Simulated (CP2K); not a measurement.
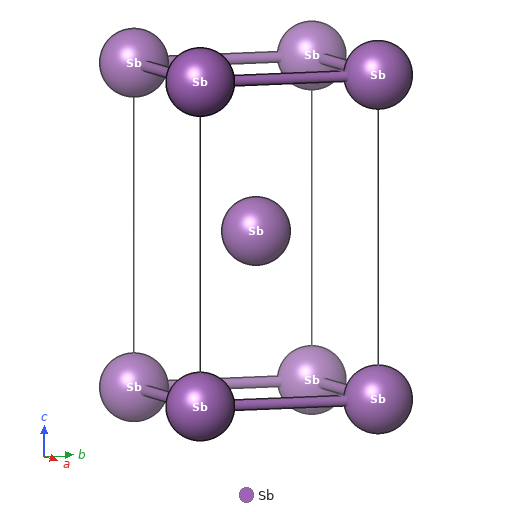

System: Sb, space group I4/mmm (No. 139). The picture shows the conventional cell.

Starting cell:
```cif
data_structure
_symmetry_space_group_name_H-M 'P 1'
_symmetry_Int_Tables_number 1
_cell_length_a 3.5108
_cell_length_b 3.5108
_cell_length_c 3.5108
_cell_angle_alpha 126.634
_cell_angle_beta 126.634
_cell_angle_gamma 78.849
_cell_volume 26.96
loop_
_atom_site_label
_atom_site_type_symbol
_atom_site_fract_x
_atom_site_fract_y
_atom_site_fract_z
_atom_site_occupancy
Sb1 Sb 0.00000 0.00000 0.00000 1
```

Method: DFT in Gaussian orbitals with a plane-wave density, no spin polarisation; energies at scaled volumes of the given cell, shape and fractions fixed, counted from the fit's minimum, third-order Birch-Murnaghan fit (CP2K 2026.2). Level: PBEsol with D4.

| setting | value |
| --- | --- |
| k mesh | 12×12×12 |
| occupations | Gaussian |
| smearing width | 0.01 eV |
| potentials | GTH PBE with UZH TZVP basis |
| density cutoff | 6123 eV |
| program settings | ngrids 5, basis sets Sb TZVP-MOLOPT-PBE-GTH-q5, cutoff ry 450 Ry, rel cutoff ry 60 Ry |

Describe the result: the energy and pressure against volume. The volume takes the values 25.34, 25.88, 26.42, 26.96, 27.50, 28.04, 28.58 Å³/atom.

A third-order Birch–Murnaghan fit gives V0 = 26.98 Å³/atom, B0 = 68.5 GPa and B′ = 4.8. The energy is 23.81 meV/atom at volume 25.34 Å³/atom and 18.29 meV/atom at 28.58 Å³/atom; the lowest computed point is at volume 26.96 Å³/atom (0.09 meV/atom). The pressure falls from 5.00 GPa at volume 25.34 Å³/atom to −3.50 GPa at 28.58 Å³/atom, and changes sign near 26.97 Å³/atom.

| volume (Å³/atom) | energy (meV/atom) | pressure (GPa) |
| --- | --- | --- |
| 25.34 | 23.81 | 5.00 |
| 25.88 | 10.18 | 3.13 |
| 26.42 | 2.50 | 1.46 |
| 26.96 | 0.09 | 0.03 |
| 27.50 | 2.10 | −1.23 |
| 28.04 | 8.28 | −2.43 |
| 28.58 | 18.29 | −3.50 |

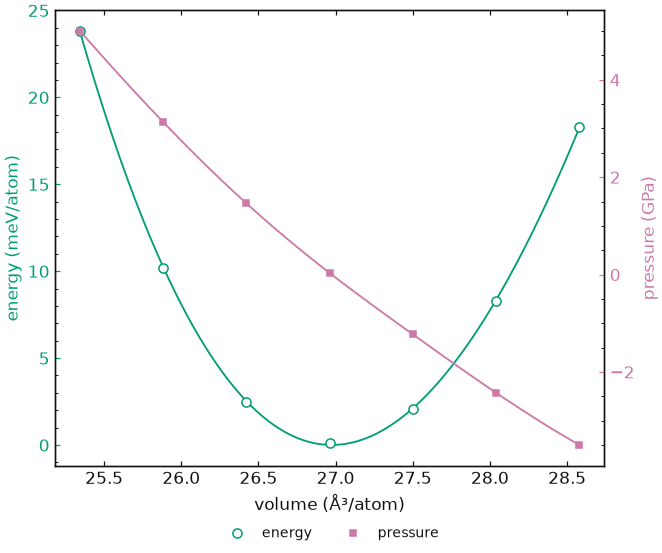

Keep in mind: the atomic fractions, and in a volume scan the shape, are frozen while scaling, which makes layered, chain and framework solids too stiff.

Time and hardware: the PBEsol+D4 equation of state behind this took 1.8 min (wall time) on one thread of Intel Xeon Platinum 8488C (Sapphire Rapids). The host was shared, so the time is rough.
